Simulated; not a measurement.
# NaFeAs (P4/nmm): which magnetic order lies lowest

Aim: at the geometry relaxed with parallel moments, start NaFeAs (P4/nmm) in several magnetic orders and compare their energies.

Method: DFT PBE, scalar-relativistic, plane waves, PAW.

**Experimental background.**

Neutron powder diffraction gives the crystal structure. At 295 K a stoichiometric powder is tetragonal, P4/nmm, with a = 3.9494 ± 0.0002 Å, c = 7.0396 ± 0.0008 Å and an Fe–As bond of 2.4366 ± 0.0005 Å [1]. A polycrystalline sample about 1.5% deficient in sodium, still tetragonal at 70 K, has a = 3.94481 ± 0.00003 Å, c = 6.99680 ± 0.00008 Å and Fe–As = 2.4282 ± 0.0004 Å [2].

At 2.5 K the stoichiometric powder was again refined as tetragonal, with no sign of a structural transition, giving a = 3.94729 ± 0.00002 Å, c = 6.99112 ± 0.00006 Å and Fe–As = 2.4281 ± 0.0002 Å [1]. The sodium-deficient sample, however, is orthorhombic (Cmma) at 5 K, its in-plane axes differing by about 0.4% [2]. The 2.5 K values therefore probably belong to the orthorhombic phase, as an average over its distortion, and their assignment to the tetragonal phase is doubtful. Their a exceeds the 70 K value by 0.0025 Å, far beyond the quoted errors; sodium content or instrument calibration may be the cause.

In the stoichiometric powder, c shrinks by 0.0485 Å (about 0.7%) between 295 K and 2.5 K, but a by only 0.0021 Å. Thermal expansion thus matters mainly for c when a static calculation is compared with the room-temperature cell. Zero-point motion leaves even the cold cell slightly larger than the static one.

Muon-spin rotation shows oscillations at all temperatures below about 40 K, from which antiferromagnetic order is concluded in no less than 90% of the stoichiometric sample [1]. Neutron diffraction on that material found no magnetic reflections at 2.5 K [1], whereas single-crystal neutron scans on sodium-deficient material show a magnetic peak at 5 K that is gone at 70 K [2]. The latter result supports the muon evidence.

DC magnetic susceptibility, measured in 50 Oe on the stoichiometric powder, shows diamagnetism setting in near 9 K [1]. The transition is broad, and the signal at 2 K corresponds to a superconducting fraction of only about 10% [1], so this onset does not establish bulk superconductivity.

Soft X-ray emission at the Fe L₃ edge places the Fermi level at 706.8 eV on the photon-energy scale, read from the second derivative of the non-resonant spectrum [3]. Aligning the density of states with the fitted components puts it about 0.8 eV lower [3], which is a fairer measure of the uncertainty than the last digit. A Kohn–Sham Fe 2p₃/₂ eigenvalue from a semilocal functional lies closer to the Fermi level than the measured energy.

Sources

[1] "Structure, antiferromagnetism and superconductivity of the layered iron arsenide NaFeAs" (2008, arXiv:0810.3214)
[2] "Structural and magnetic phase transitions in Na$_{1-\delta}$FeAs" (2009, arXiv:0905.0525)
[3] "The electronic structure of LiFeAs and NaFeAs probed by resonant inelastic x-ray scattering spectra" (2009, arXiv:0903.4901)

This is context; the session makes no direct comparison.

### 1 Starting point

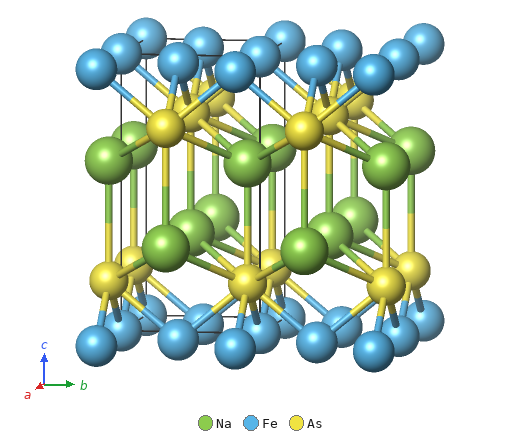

The starting structure, seen slightly off an axis (sodium green, iron blue, arsenic yellow). 2×2×1 cells are drawn. Atoms on the faces are drawn again on the opposite ones.

As a file:

```cif
data_structure
_symmetry_space_group_name_H-M 'P 1'
_symmetry_Int_Tables_number 1
_cell_length_a 3.8027
_cell_length_b 3.8027
_cell_length_c 7.5156
_cell_angle_alpha 90.000
_cell_angle_beta 90.000
_cell_angle_gamma 90.000
_cell_volume 108.68
loop_
_atom_site_label
_atom_site_type_symbol
_atom_site_fract_x
_atom_site_fract_y
_atom_site_fract_z
_atom_site_occupancy
Na1 Na 0.00000 0.50000 0.35800 1
Na2 Na 0.50000 0.00000 0.64200 1
Fe1 Fe 0.00000 0.00000 0.00000 1
Fe2 Fe 0.50000 0.50000 0.00000 1
As1 As 0.50000 0.00000 0.20847 1
As2 As 0.00000 0.50000 0.79153 1
```

This cell comes from an earlier session at PBE: 18.113 Å³/atom at 0.01 GPa, on a 4×4×4 mesh.

### 2 Antiferromagnetic, in the cell as typed

The input, input.yaml:

```yaml
crystal:
  lattice:
    - [3.8027297479, 0.0, 0.0]
    - [0.0, 3.8027297479, 0.0]
    - [0.0, 0.0, 7.5155703167]
  atoms:
    - { symbol: Na, position: [0.0, 0.5, 0.3579981763] }
    - { symbol: Na, position: [0.5, 0.0, 0.6420018237] }
    - { symbol: Fe, position: [0.0, 0.0, 0.0], spin: 2.5 }
    - { symbol: Fe, position: [0.5, 0.5, 0.0], spin: -2.5 }
    - { symbol: As, position: [0.5, 0.0, 0.2084729654] }
    - { symbol: As, position: [0.0, 0.5, 0.7915270346] }
basis:
  ecutwfc: 300
  ecutrho_ratio: 4
kpoints:
  mp_grid: { grid: [4, 4, 4] }
hamiltonian:
  xc: pbe
scf:
  occupations: { method: gaussian, width: 0.05 }
  lower_state_search: "off"
output:
  forces: true
  stress: true
  eigenvalues: true
  populations: true
magnetization:
  spin_polarized: true
```

On the command line:

```sh
$ dft run input.yaml --threads 1 --pin off --max-ram 2560MiB --backend cpu --events-out ev --progress --plain --runs-dir out
```

Standard output:

```text
Warning: basis.ecutwfc = 300 eV is below the records' recommended 420 eV, and the density's cutoff is lower with it unless basis.ecutrho_ratio is high enough to keep the records' density cutoff: compare with a run at a higher cutoff
Warning: basis.ecutrho_ratio = 4 (ecutrho = 1200 eV) is below the records' recommended 1680 eV
Warning: RAYON_NUM_THREADS=1 ignored (pool sized by the plan → 1); use --threads N
Engine: dft, x86_64-unknown-linux-gnu
Pseudopotentials: kind: paw
Pseudopotential: Na, paw, valence charge 9, recommended cutoff 420 eV (normal), Na.paw
Pseudopotential: Fe, paw, valence charge 16, recommended cutoff 420 eV (normal), Fe.paw
Pseudopotential: As, paw, valence charge 15, recommended cutoff 420 eV (normal), As.paw
Functional definition: PBE
  parameter kappa = 0.804
  parameter beta = 0.06672455060314922
  exchange = pbe_x(kappa = kappa, mu = beta*pi^2/3)
  correlation = pbe_c(beta = beta)
Crystal: 6 atoms, lattice volume = 108.681 Å³
Basis set: ecut = 300 eV, 1261 PW (Γ), exchange–correlation on 48×48×90 points (8 copies of the dense FFT grid, shifted against one another)
Bands: 51, of which v1, the nominal top of the filled ones, is band 40 counted from 1 (39 counted from 0)
Symmetry: 8 space group operations
Space group: P-4m2 (ITA 115), of the structure as read, at distance tolerance 4.8e-5 Å
Magnetic group: BNS 129.418 (UNI 1078), of the structure as read, at distance tolerance 4.8e-5 Å
k-points: 18 of 64 (time reversal used)
Non-local potential: Na, projectors of the file, l = 0: 3, l = 1: 2, l = 2: 1
Non-local potential: Fe, projectors of the file, l = 0: 3, l = 1: 2, l = 2: 3, l = 3: 1
Non-local potential: As, projectors of the file, l = 0: 2, l = 1: 2, l = 2: 3, l = 3: 1
PAW form: soft (Blöchl's): semilocal exchange-correlation on the pseudo side does not see the compensation charge
PAW one-centre angular grid: Na, 110 points (default); XC on 64 Gauss nodes
PAW one-centre angular grid: Fe, 590 points (default); XC on 64 Gauss nodes
PAW one-centre angular grid: As, 590 points (default); XC on 64 Gauss nodes
Initial density: superposition of atomic densities (chi_scale 0.1, normalization cell, long waves kept (reshape's long-wave potential 0.22 eV rms))
Starting moments: Σ|m| = 5 μB on 2 of 6 sites
Starting magnetic order: antiferromagnet; an inversion exchanges its spin sublattices: spin-degenerate at every k-point
Initial wavefunctions: pseudopotential atomic-orbital guess
Functional: x = pbe(κ = 0.804, μ = 0.2195149727645171), c = pbe(β = 0.06672455060314922)
SCF iter   1: F=—  HF=-21649.698170 eV  |F-HF|=—  |Δ(HF+E_count)|=         —  Δρ=9.04e-2 (↑9.04e-2 ↓9.04e-2)  dr2=3.79e1  dr2_m=2.46e0  M=-0.000 μB ∫|m|=2.992 μB  β_m=0.30  ethr=3.10e-3  ⟨swp⟩=5.4  Hψ=5805  notcnv=0  defer=5
preconditioner: auto → Kerker (q_TF=auto, 2.592 Å⁻¹)  [metal: Δε(μ)=0.039 eV  Ē_g=7.692 eV  σ=0.050 eV  W_gap=0.39  n_scr=38 (ndim 8)  ℏωp=18.8 eV  f_vac=0.017  D(μ)=0.97/eV (n_scr^D=2)]
spin=Collinear: Kerker preconditioning applied to the charge; magnetization (m = ρ↑ − ρ↓) channel mixes plain (no charge-response kernel on spin).
SCF iter   2: F=—  HF=-21647.597800 eV  |F-HF|=—  |Δ(HF+E_count)|=    2.10e0  Δρ=4.51e-2 (↑4.51e-2 ↓4.51e-2)  dr2=5.21e0  dr2_m=1.14e-1  M=-0.000 μB ∫|m|=4.426 μB  β_m=1.00  ethr=3.10e-3  ⟨swp⟩=3.0  Hψ=3792  notcnv=0  defer=190
preconditioner: auto → Resta (q_TF=auto, 2.592 Å⁻¹)  ε∞=7.7  [insulator: Δε(μ)=0.065 eV  Ē_g=7.302 eV  σ=0.050 eV  W_gap=0.60  n_scr=38 (ndim 8)  ℏωp=18.8 eV  f_vac=0.018  D(μ)=6.13/eV (n_scr^D=54)  ε∞_Penn≈7.7]
spin=Collinear: Resta preconditioning applied to the charge; magnetization (m = ρ↑ − ρ↓) channel mixes plain (no charge-response kernel on spin).
SCF iter   3: F=—  HF=-21646.881943 eV  |F-HF|=—  |Δ(HF+E_count)|=   7.16e-1  Δρ=1.55e-2 (↑1.55e-2 ↓1.55e-2)  dr2=1.05e0  dr2_m=1.01e-2  M=-0.000 μB ∫|m|=4.333 μB  β_m=0.30  ethr=3.10e-3  ⟨swp⟩=2.2  Hψ=3560  notcnv=0  defer=154
SCF iter   4: F=—  HF=-21646.592967 eV  |F-HF|=—  |Δ(HF+E_count)|=   2.89e-1  Δρ=9.29e-3 (↑9.29e-3 ↓9.29e-3)  dr2=3.23e-1  dr2_m=4.77e-3  M=-0.000 μB ∫|m|=4.389 μB  β_m=1.00  ethr=1.31e-3  ⟨swp⟩=2.1  Hψ=3294  notcnv=0  defer=154
SCF iter   5: F=—  HF=-21646.563336 eV  |F-HF|=—  |Δ(HF+E_count)|=   2.96e-2  Δρ=6.46e-3 (↑6.00e-3 ↓6.46e-3)  dr2=8.30e-2  dr2_m=2.09e-2  M=0.003 μB ∫|m|=4.549 μB  β_m=1.00  ethr=4.04e-4  ⟨swp⟩=2.0  Hψ=2293  notcnv=0  defer=154
SCF iter   6: F=—  HF=-21646.563303 eV  |F-HF|=—  |Δ(HF+E_count)|=   3.36e-5  Δρ=5.47e-3 (↑5.47e-3 ↓2.42e-3)  dr2=7.85e-2  dr2_m=3.18e-3  M=-0.030 μB ∫|m|=4.612 μB  β_m=1.00  ethr=1.04e-4  ⟨swp⟩=2.0  Hψ=3368  notcnv=0  defer=154
SCF iter   7: F=—  HF=-21646.569422 eV  |F-HF|=—  |Δ(HF+E_count)|=   6.12e-3  Δρ=3.46e-3 (↑1.97e-3 ↓3.46e-3)  dr2=3.97e-2  dr2_m=9.99e-4  M=-0.006 μB ∫|m|=4.634 μB  β_m=0.30  ethr=9.81e-5  ⟨swp⟩=2.0  Hψ=1762  notcnv=0  defer=154
Mixer restart at iter 7: flushing history
spin-set hold released at iteration 7 (site moments contracting): the magnetisation degrees of freedom join the quasi-Newton model from the next iteration; the mixer history was flushed
SCF iter   8: F=—  HF=-21646.574560 eV  |F-HF|=—  |Δ(HF+E_count)|=   5.14e-3  Δρ=3.01e-3 (↑2.04e-3 ↓3.01e-3)  dr2=2.49e-2  dr2_m=5.60e-4  M=-0.024 μB ∫|m|=4.587 μB  β_m=0.30  ethr=4.96e-5  ⟨swp⟩=2.0  Hψ=2226  notcnv=0  defer=154
SCF iter   9: F=—  HF=-21646.578386 eV  |F-HF|=—  |Δ(HF+E_count)|=   3.83e-3  Δρ=4.16e-3 (↑3.51e-3 ↓4.16e-3)  dr2=6.00e-2  dr2_m=2.48e-3  M=0.025 μB ∫|m|=4.619 μB  β_m=0.26  ethr=3.11e-5  ⟨swp⟩=2.0  Hψ=2122  notcnv=0  defer=154
SCF iter  10: F=—  HF=-21646.580907 eV  |F-HF|=—  |Δ(HF+E_count)|=   2.52e-3  Δρ=3.98e-3 (↑3.98e-3 ↓3.01e-3)  dr2=5.62e-2  dr2_m=1.04e-3  M=-0.043 μB ∫|m|=4.626 μB  β_m=0.16  ethr=3.11e-5  ⟨swp⟩=2.0  Hψ=2213  notcnv=0  defer=155
SCF iter  11: F=—  HF=-21646.580913 eV  |F-HF|=—  |Δ(HF+E_count)|=   5.66e-6  Δρ=1.41e-3 (↑1.41e-3 ↓1.17e-3)  dr2=7.49e-3  dr2_m=1.58e-4  M=-0.021 μB ∫|m|=4.617 μB  β_m=0.31  ethr=3.11e-5  ⟨swp⟩=1.1  Hψ=2001  notcnv=0  defer=155
SCF iter  12: F=—  HF=-21646.581738 eV  |F-HF|=—  |Δ(HF+E_count)|=   8.25e-4  Δρ=3.86e-4 (↑3.86e-4 ↓2.68e-4)  dr2=3.39e-4  dr2_m=4.60e-5  M=-0.010 μB ∫|m|=4.617 μB  β_m=0.38  ethr=9.37e-6  ⟨swp⟩=1.1  Hψ=1685  notcnv=0  defer=155
SCF iter  13: F=—  HF=-21646.581875 eV  |F-HF|=—  |Δ(HF+E_count)|=   1.38e-4  Δρ=1.55e-4 (↑1.55e-4 ↓1.54e-4)  dr2=3.96e-5  dr2_m=1.64e-5  M=-0.008 μB ∫|m|=4.619 μB  β_m=0.64  ethr=4.23e-7  ⟨swp⟩=2.0  Hψ=2048  notcnv=0  defer=155
SCF iter  14: F=—  HF=-21646.581832 eV  |F-HF|=—  |Δ(HF+E_count)|=   4.36e-5  Δρ=8.04e-5 (↑5.87e-5 ↓8.04e-5)  dr2=1.46e-5  dr2_m=2.01e-6  M=-0.007 μB ∫|m|=4.621 μB  β_m=0.78  ethr=4.95e-8  ⟨swp⟩=2.0  Hψ=2176  notcnv=0  defer=155
SCF iter  15: F=—  HF=-21646.581833 eV  |F-HF|=—  |Δ(HF+E_count)|=   1.08e-6  Δρ=3.55e-5 (↑3.07e-5 ↓3.55e-5)  dr2=2.76e-6  dr2_m=5.62e-7  M=-0.006 μB ∫|m|=4.621 μB  β_m=0.89  ethr=1.82e-8  ⟨swp⟩=2.0  Hψ=1980  notcnv=0  defer=155
SCF iter  16: F=—  HF=-21646.581833 eV  |F-HF|=—  |Δ(HF+E_count)|=   4.70e-7  Δρ=2.45e-5 (↑1.97e-5 ↓2.45e-5)  dr2=9.90e-7  dr2_m=2.99e-7  M=-0.005 μB ∫|m|=4.621 μB  β_m=0.94  ethr=3.46e-9  ⟨swp⟩=2.0  Hψ=1970  notcnv=0  defer=155
SCF iter  17: F=—  HF=-21646.581833 eV  |F-HF|=—  |Δ(HF+E_count)|=   1.60e-7  Δρ=3.45e-5 (↑1.60e-5 ↓3.45e-5)  dr2=2.23e-6  dr2_m=2.91e-7  M=-0.005 μB ∫|m|=4.622 μB  β_m=0.97  ethr=1.24e-9  ⟨swp⟩=2.0  Hψ=2577  notcnv=0  defer=155
SCF iter  18: F=—  HF=-21646.581834 eV  |F-HF|=—  |Δ(HF+E_count)|=   8.09e-8  Δρ=1.76e-5 (↑1.57e-5 ↓1.76e-5)  dr2=9.25e-7  dr2_m=7.36e-8  M=-0.004 μB ∫|m|=4.622 μB  β_m=0.87  ethr=1.24e-9  ⟨swp⟩=2.2  Hψ=2725  notcnv=0  defer=155
SCF iter  19: F=—  HF=-21646.581834 eV  |F-HF|=—  |Δ(HF+E_count)|=   1.30e-7  Δρ=3.09e-5 (↑3.09e-5 ↓2.70e-5)  dr2=3.02e-6  dr2_m=2.29e-7  M=-0.003 μB ∫|m|=4.622 μB  β_m=0.73  ethr=1.16e-9  ⟨swp⟩=2.0  Hψ=1944  notcnv=0  defer=155  recentre
SCF iter  20: F=—  HF=-21646.581834 eV  |F-HF|=—  |Δ(HF+E_count)|=   3.89e-8  Δρ=2.29e-5 (↑1.29e-5 ↓2.29e-5)  dr2=1.41e-6  dr2_m=4.46e-8  M=-0.003 μB ∫|m|=4.622 μB  β_m=0.75  ethr=1.16e-9  ⟨swp⟩=2.0  Hψ=1946  notcnv=0  defer=155
SCF iter  21: F=—  HF=-21646.581834 eV  |F-HF|=—  |Δ(HF+E_count)|=   2.84e-8  Δρ=1.27e-5 (↑1.27e-5 ↓4.00e-6)  dr2=2.28e-7  dr2_m=4.23e-8  M=-0.001 μB ∫|m|=4.622 μB  β_m=0.76  ethr=1.16e-9  ⟨swp⟩=1.7  Hψ=1802  notcnv=0  defer=155
SCF iter  22: F=-21646.581834 eV  HF=-21646.581834 eV  |F-HF|=2.87e-10  |Δ(HF+E_count)|=   4.53e-9  Δρ=2.39e-6 (↑2.39e-6 ↓1.90e-6)  dr2=3.37e-9  dr2_m=4.13e-9  M=-0.000 μB ∫|m|=4.622 μB  ethr=1.25e-10  ⟨swp⟩=8.9  Hψ=6620  notcnv=0
SCF 1 converged in 22 iterations: F = -21646.581834 eV  dr2 = 3.37e-9
SCF converged after 22 iterations
Magnetization: -0.0005 μB (39.9998 up, 40.0002 down)
Absolute magnetization: 4.6273 μB (∫|ρ↑−ρ↓|, with the PAW one-centre terms)
Spin contamination: 1.9043 ħ² per cell (⟨S²⟩ above its minimum at these occupations)
Per-site moments (μB) at R_I (Å): [(-8.704981096184624e-7, 1.2021547712367615), (-8.704981093632686e-7, 1.2021547712367613), (2.0577591062850815, 1.0162939742128303), (-2.0581544335891264, 1.0162939742128303), (-1.284981369043471e-5, 1.0162939742128303), (-1.2849813690208567e-5, 1.0162939742128305)]
Free energy (F): -21646.581834 eV
Harris-Foulkes:  -21646.581834 eV  (|F-HF|=2.87e-10)
Internal energy: -21646.576079 eV  (E = F + TS)
E sigma→0 (E₀):  -21646.578956 eV
Entropy (-TS):   -0.005755 eV (-0.959 meV/atom)
Fermi energy:    9.858761 eV
--- Per-component energies (eV) ---
  E_band       = -1516.974270
  E_kinetic    = 1151.614524
  E_local      = -13793.744199  (includes V_loc(G=0)·N_el)
  E_nonlocal   = -647.624924
  E_hartree    = 6295.996846
  E_xc         = -471.716577
  E_vxc        = -561.771689  (∫ρ·V_xc dr)
  E_paw        = -6951.175714  (= ΣΔE_a)
  E_vpaw       = -257.446697  (= ΣTr[D̂ρ^β])
  E_aug_tail   = 0.005949  (compensation charges beyond the density's cutoff)
  E_ewald      = -7229.931982
  E_smearing   = -0.005755  (= −TS)
  E_closure    = -0.000000  (closes the sum)
  Σ components = -21646.581834   (vs F -21646.581834, Δ=0.00e0)
--- Forces (eV/Å), atoms counted from 1 ---
  atom   1  Na     0.00000000     0.00000000    -0.07236749
  atom   2  Na    -0.00000000    -0.00000000     0.07236749
  atom   3  Fe     0.00000000     0.00000000    -0.00000000
  atom   4  Fe    -0.00000000     0.00000000     0.00000000
  atom   5  As     0.00000000     0.00000000    -0.80816159
  atom   6  As    -0.00000000    -0.00000000     0.80816159
  max |Σ_I F_I| component: 2.17e-19 eV/Å
--- Stress (GPa, compression-positive) ---
        1.311576      -0.000000      -0.000000
       -0.000000       1.311576      -0.000000
       -0.000000      -0.000000      -4.061580
  P = ⅓ Tr σ = -0.4795 GPa (-4.795 kbar)
--- Band table (eV; the first three rows and the last of 36) ---
  k-point 0 ↑: bands = ["-78.3341", "-76.0056", "-44.5523", "-44.5523", "-44.0098", "-42.7848", "-42.7804", "-42.1494", "-42.1494", "-41.9882", "-25.6698", "-25.6697", "-25.6627", "-25.6626", "-25.6536", "-25.6536", "-25.6420", "-25.6420", "-25.6308", "-25.6305", "-14.7212", "-14.7212", "-14.7046", "-14.7009", "-14.7009", "-14.6781", "-2.2826", "-1.2820", "4.4290", "5.6297", "6.5471", "6.5471", "7.0006", "7.9884", "8.0500", "8.0500", "9.2110", "9.2859", "9.8416", "9.8416", "10.3595", "10.4647", "11.1247", "12.2083", "12.2083", "14.1377", "14.5264", "14.8895", "15.2042", "15.8795", "15.8795"]
  k-point 1 ↑: bands = ["-78.3343", "-76.0058", "-44.5552", "-44.5552", "-44.0116", "-42.7849", "-42.7807", "-42.1516", "-42.1516", "-41.9897", "-25.6708", "-25.6704", "-25.6647", "-25.6635", "-25.6555", "-25.6555", "-25.6439", "-25.6439", "-25.6317", "-25.6294", "-14.7245", "-14.7245", "-14.7070", "-14.7014", "-14.7014", "-14.6785", "-2.2487", "-1.3393", "4.6300", "5.4932", "6.5196", "6.5196", "6.9945", "7.9997", "8.0605", "8.0605", "8.6835", "9.5156", "9.8454", "9.8454", "10.0737", "10.4490", "12.0135", "12.1108", "12.1108", "13.9328", "14.2877", "15.0121", "15.1751", "16.2733", "16.2733"]
  k-point 2 ↑: bands = ["-78.3343", "-76.0058", "-44.5553", "-44.5553", "-44.0136", "-42.7849", "-42.7808", "-42.1517", "-42.1517", "-41.9913", "-25.6707", "-25.6694", "-25.6649", "-25.6636", "-25.6563", "-25.6563", "-25.6447", "-25.6447", "-25.6315", "-25.6306", "-14.7253", "-14.7253", "-14.7082", "-14.7006", "-14.7006", "-14.6804", "-2.2097", "-1.3998", "5.0056", "5.1942", "6.5117", "6.5117", "6.9925", "8.0257", "8.0716", "8.0716", "8.3454", "9.5825", "9.8448", "9.8448", "9.9764", "10.4478", "12.0268", "12.0268", "13.1416", "13.2888", "14.1255", "15.0137", "15.2115", "16.9220", "16.9220"]
  k-point 17 ↓: bands = ["-78.3344", "-76.0059", "-44.5579", "-44.5579", "-44.0106", "-42.7817", "-42.7817", "-42.1533", "-42.1533", "-41.9888", "-25.6671", "-25.6671", "-25.6659", "-25.6659", "-25.6564", "-25.6539", "-25.6447", "-25.6423", "-25.6297", "-25.6297", "-14.7458", "-14.7444", "-14.7156", "-14.7141", "-14.6871", "-14.6871", "-0.6483", "-0.6483", "4.8545", "4.9740", "6.5067", "6.5884", "7.0622", "7.0622", "7.6621", "7.6621", "7.6944", "7.7718", "7.8270", "9.7828", "9.7828", "10.1168", "10.7418", "10.7726", "13.3228", "13.3918", "14.4067", "14.4067", "14.8473", "14.8473", "15.1101"]
--- Löwdin populations: 6 sites ---
  site symbol       q [e]    m [muB]
     0     Na      8.4215     0.0000
     1     Na      8.4215     0.0000
     2     Fe     15.5268     2.1221
     3     Fe     15.5268    -2.1225
     4     As     15.7993    -0.0000
     5     As     15.7993    -0.0000
  spilling = 0.006310 (of n_electrons = 80.000000)
```

It took 15 s on 1 thread of Intel Xeon Platinum 8488C (Sapphire Rapids), shared host; peak memory 0.43 GiB.

In short: volume 18.113 Å³/atom, pressure -0.48 GPa, a metal on this mesh, moments in the atoms' spheres Fe 2.06, -2.06 μB.

In this order, neighbours among magnetic atoms: 0 of 4 parallel, 4 of 4 parallel (shell by shell, nearest first).

(Part 1 of 4 ends here.)
